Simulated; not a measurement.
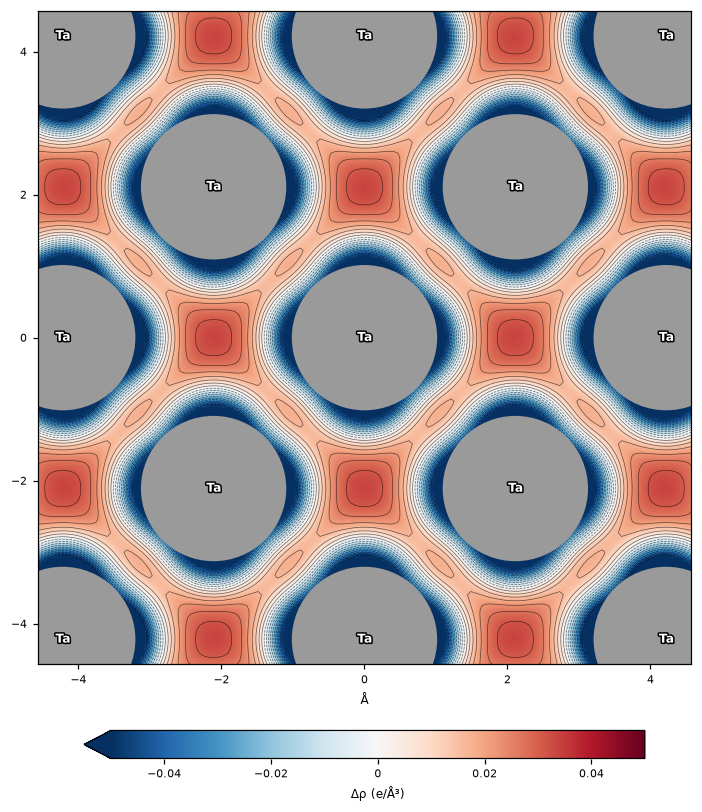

Ta. Density of the crystal less the sum of free-atom densities: a map on the (100) plane of the conventional cell, with grey discs over the atomic cores. Cores are masked to 1.0 Å (Ta).

Space group Fm-3m. This isn't the usual form at ambient conditions.

Computed with DFT PBE, scalar-relativistic, plane waves, PAW.

The plotted fields are those of the smooth pseudo-waves, so they aren't physical inside the PAW spheres.

> What does the deformation density say about the bonding?

Ta–Ta (2.98 Å): Δρ is +0.018 e/Å³ at the midpoint.
- Over the whole cell, outside the masked cores, the largest gain, 0.07 e/Å³, lies 1.8 Å from a tantalum nucleus, and the largest loss lies at the edge of the masked core of Ta.
- In all about 0.29 e an atom is rearranged against the free atoms.

Run time: the run behind this took 2.6 s of wall time on 2 threads of Intel Xeon 6975P-C (Granite Rapids), with a peak memory of 0.36 GiB. The host was shared with other jobs. The program was a development build.
